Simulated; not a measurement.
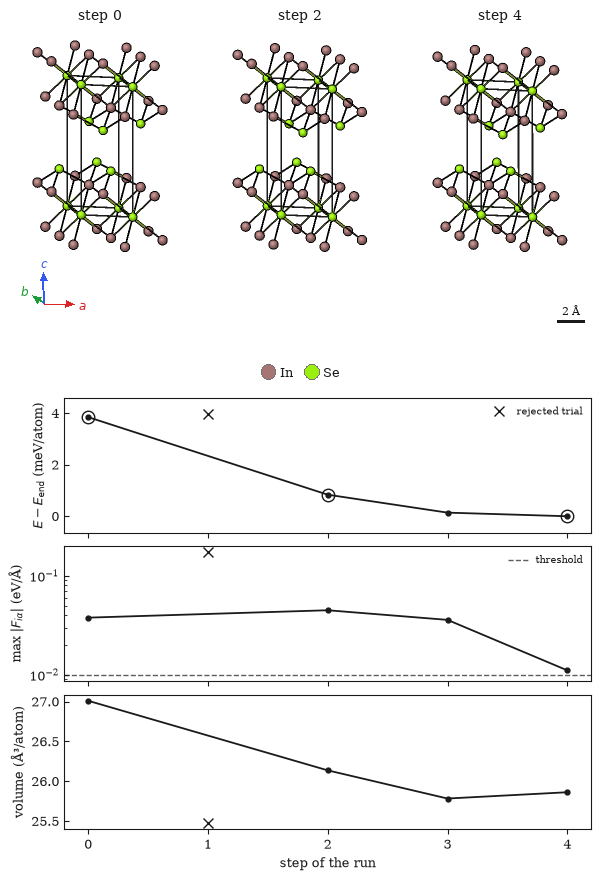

Frames of a relaxation of a crystal of In$_{2}$Se$_{3}$ (set up in P-1), marked on the history of the run. Style: ball-and-stick. Shown: the cell of the calculation, reduced to other axes, slightly off an axis. Lengths and directions refer to the drawn axes.

Case: dispersion relaxed: r2SCAN, rVV10.

Method: DFT r2SCAN+rVV10, scalar-relativistic, plane waves, PAW. Settings: plane-wave cutoff 500 eV; k-point mesh 10 × 10 × 4; occupations gaussian; smearing width 0.02 eV; no spin polarisation; cell and atoms relaxed; force threshold 0.01 eV/Å; at most 60 steps.

Describe the path.

Answer. The run was cut off at its time limit before the relaxation converged, so the last structure is only a point on the way. The largest moves relative to the cell, 0.099 Å, are those of Se atoms. Largest moves by element: Se 0.099 Å, In 0.050 Å. The drawn cell changes as follows: a 3.975 → 3.955 Å (−0.5 %), b 3.977 → 3.955 Å (−0.6 %), c 9.864 → 9.547 Å (−3.2 %); the volume changes by −4.3 %. Some distances before and after: In–Se 2.963 → 2.945 Å, In–Se 2.649 → 2.642 Å. Within 0.06 Å the space group is P-3m1 at the start and P-3m1 at the end; at a tighter tolerance it can be lower. The energy falls by 3.8 meV per atom in 3 accepted moves (4 points after the start). Largest force component: 0.038 eV/Å at the start, 0.011 eV/Å at the end. The pressure goes from −0.92 to 0.02 GPa. The line search rejected the trial step at point 1 of the run, counted from 0. The run took 27 min on 1 thread of Intel(R) Xeon(R) Processor @ 2.50GHz (Skylake/Cascade Lake), with other jobs on the host, peak memory 1.6 GiB. From step 0 to 2: Se atoms move most (0.05 Å), volume −3.2 %, energy −3.0 meV per atom. From step 2 to 4: Se atoms move most (0.05 Å), volume −1.1 %, energy −0.8 meV per atom.

| step | E − E(0), meV/atom | largest force component, eV/Å | pressure, GPa | volume, Å³/atom | note |
| --- | --- | --- | --- | --- | --- |
| 0 | 0.00 | 0.0379 | -0.92 | 27.011 |  |
| 1 | 0.12 | 0.1730 | 0.41 | 25.472 | rejected |
| 2 | -3.01 | 0.0450 | 0.17 | 26.137 |  |
| 3 | -3.71 | 0.0360 | 0.07 | 25.783 |  |
| 4 | -3.85 | 0.0111 | 0.02 | 25.862 |  |
